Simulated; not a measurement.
System: GdSF, space group P4/nmm (No. 129).

Starting cell:
```xyz
6
Lattice="3.8260 0.0000 0.0000 0.0000 3.8260 0.0000 0.0000 0.0000 6.8388" Properties=species:S:1:pos:R:3 pbc="T T T"
Gd    1.9130    0.0000    1.5619
Gd    0.0000    1.9130    5.2769
S     1.9130    0.0000    4.4217
S     0.0000    1.9130    2.4171
F     0.0000    0.0000    0.0000
F     1.9130    1.9130    0.0000
```

Calculation: plane-wave density functional theory, PAW datasets, Gaussian smearing 0.05 eV: equation of state, the given zero-pressure cell scaled in volume with shape and atoms relaxed (as far as symmetry leaves them free). Level: r2SCAN with rVV10, collinear spin. Hubbard U_eff: Gd 4 eV. The state reached is ferromagnetic.

```csv
setting,value
exact exchange fraction,0
fraction rule,fixed
exchange screening,0 1/Å
wave cutoff,500 eV
k mesh,6×6×4
```

V(given) is 16.68 Å³/atom.

Describe the result: the energy above the given cell against V/V(given). The V/V(given) takes the values 0.96, 0.98, 1.00, 1.02, 1.04.

The energy above the given cell is 10.35 meV/atom at V/V(given) 0.96 and 8.95 meV/atom at 1.04; the lowest computed point is at V/V(given) 1.00 (0.00 meV/atom), and no other minimum shows. The bulk modulus is 115 GPa. The bulk modulus pressure slope is 4.36. The gap on the k mesh is 1.35 eV.

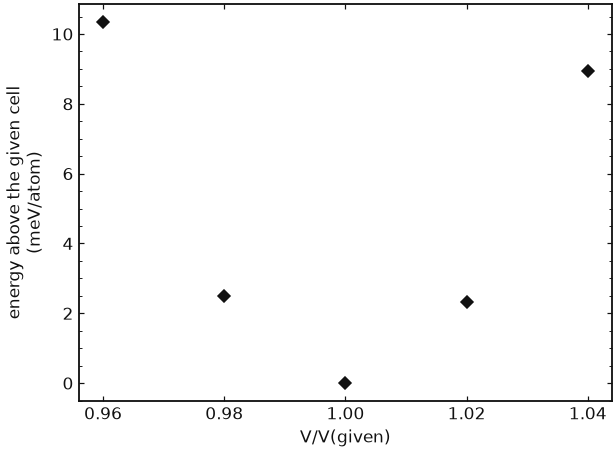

Limits of the calculation: no spin-orbit coupling, which matters for these elements; state of the open shells carried from another run.

Time and hardware: 5 of the runs behind this (inputs of 6 atoms) took 34 to 36 s of wall time each (median 34 s), on 8 threads of Arm Neoverse V2. Launch command: `dft run input.yaml --threads 8 --pin off --max-ram 12288MiB --backend cpu --events-out ev --progress --plain --runs-dir out`. The hosts were shared, so the times are rough. The program was a development build.
